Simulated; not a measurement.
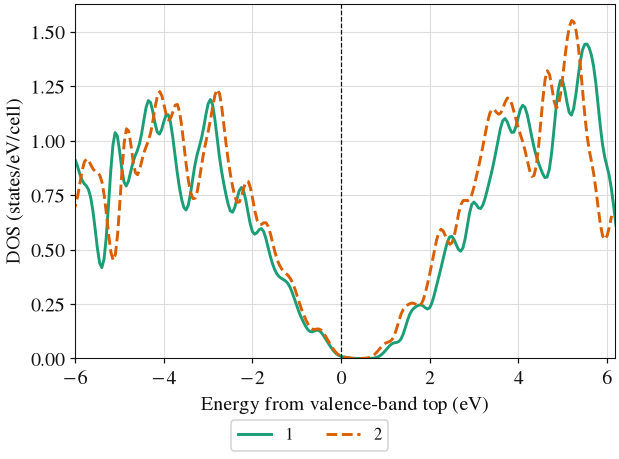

Total densities of states of BP, space group Imm2, 2 atoms in the cell, shear (xy) strain +4.5%, by two methods on the same cell. The curves are built from the levels of the k mesh with Gaussians 0.3 eV wide, which also blur the band edges. Each is counted from its own valence-band top.

> Which curve is which? The methods: r2SCAN, PBE.

1 is r2SCAN; 2 is PBE. r2SCAN gives a gap of 0.97 eV and PBE gives a gap of 0.81 eV.

Settings. r2SCAN: DFT, r2SCAN, plane waves, PAW, no spin polarisation, 10×10×10 k mesh, 500 eV cutoff. PBE: DFT, PBE, plane waves, PAW, no spin polarisation, 10×10×10 k mesh, 420 eV cutoff.

Run times: of two timed runs behind this (inputs of 2 atoms), the shorter took 2.3 s of wall time and the longer 4.2 s, on 4 threads of Arm Neoverse N1. The hosts were shared with other jobs. The program was a development build.
